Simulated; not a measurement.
**Ta2Si: density, localisation and related maps**

The calculation's input:

```
crystal:
  lattice:
    - [-2.8386566309, 3.2989793277, 2.5200723341]
    - [2.8386566309, -3.2989793277, 2.5200723341]
    - [2.8386566309, 3.2989793277, -2.5200723341]
  atoms:
    - { symbol: Ta, position: [0.6630503452, 0.8369496548, 0.5] }
    - { symbol: Ta, position: [0.8369496548, 0.3369496548, 0.1738993096] }
    - { symbol: Ta, position: [0.3369496548, 0.1630503452, 0.5] }
    - { symbol: Ta, position: [0.1630503452, 0.6630503452, 0.8261006904] }
    - { symbol: Si, position: [0.25, 0.25, 0.0] }
    - { symbol: Si, position: [0.75, 0.75, 0.0] }
basis:
  ecutwfc: 420
kpoints:
  mp_grid: { grid: [10, 10, 10] }
hamiltonian:
  xc: pbesol
  pseudopotentials: { kind: paw, paw: { folder: soft_1 } }
scf:
  occupations: { method: gaussian, width: 0.15 }
output:
  forces: true
  stress: true
  eigenvalues: true
  write_density: true
  write_potential: true
  elf: true
  volumetric_format: npy
```

Run with:

```sh
dft run input.yaml --threads 4 --pin off --max-ram 8192MiB --backend cpu --events-out ev --progress --plain --runs-dir out
```

Below, planes, directions and counts refer to the conventional cell (a = 5.68 Å, b = 6.60 Å, c = 5.04 Å, α = 90.00°, β = 90.00°, γ = 90.00°).

Space group Ibam; a point of a scan over the structure, not its minimum; a structure from a database of computed crystals, not necessarily the ambient phase; changed on purpose from its base cell (engineering shear strain xy +0.0000, strain +e along x and -e along y -0.0750); not relaxed (largest force 1.6 eV/Å); computed pressure about 4 GPa in this cell; PAW files of the earlier set (soft_1).

Level of theory: DFT PBEsol, scalar-relativistic, plane waves, PAW.

The density is the valence pseudo-density of a PAW calculation; it isn't the true density close to the nuclei.

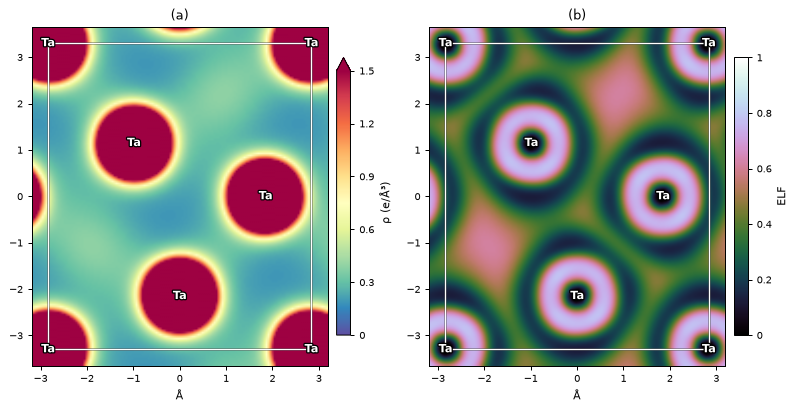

Figure 1. (a) valence pseudo-density; (b) electron localisation function on the (001) plane of the conventional cell.

Interpret the plot.

Answer.
- The plane passes through Ta nuclei.
- Ta–Ta (2.84 Å): ρ at the midpoint is about 0.33 e/Å³; the ELF is about 0.35 at the midpoint.
- Ta–Ta (3.06 Å): ρ is about 0.27 e/Å³ halfway; the ELF is about 0.40 at the midpoint.
- Between the atoms the lowest density in this plane is 0.19 e/Å³.
- The features right at Ta lie inside the PAW spheres, where the map follows smoothed inner orbitals and isn't to be read closely.

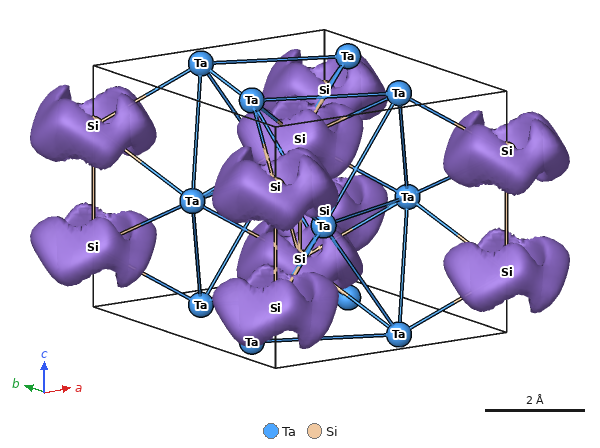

Figure 2. Isosurface of the electron localisation function at 0.65 (purple), seen at an oblique angle. Core shells and regions of very low density are left out. Sticks mark near contacts.

Identify the bonds, lone pairs and shells in this picture.

Answer. At this value the surface marks out four regions wrapped around Si (the valence shell of each), counted in one cell of 12 atoms. Any copies at cell faces, edges or corners count once. Profiles from the grid: Si–Si (2.52 Å): the ELF peaks at about 0.60 between the atoms. Ta–Si (2.53 Å): the ELF peaks at about 0.65 in the valence shell of Si, 0.9 Å from its nucleus, and is about 0.35 at the midpoint.

Does the calculation make it a metal, or give it a gap?

Answer. It has no gap at the Fermi level at this level of theory.

Timing: the PBEsol single point behind this (6 atoms in its input) took 9 s of wall time on 4 threads of Arm Neoverse V2, with a peak memory of 0.68 GiB. The host was shared, so the time is rough. The program was a development build.
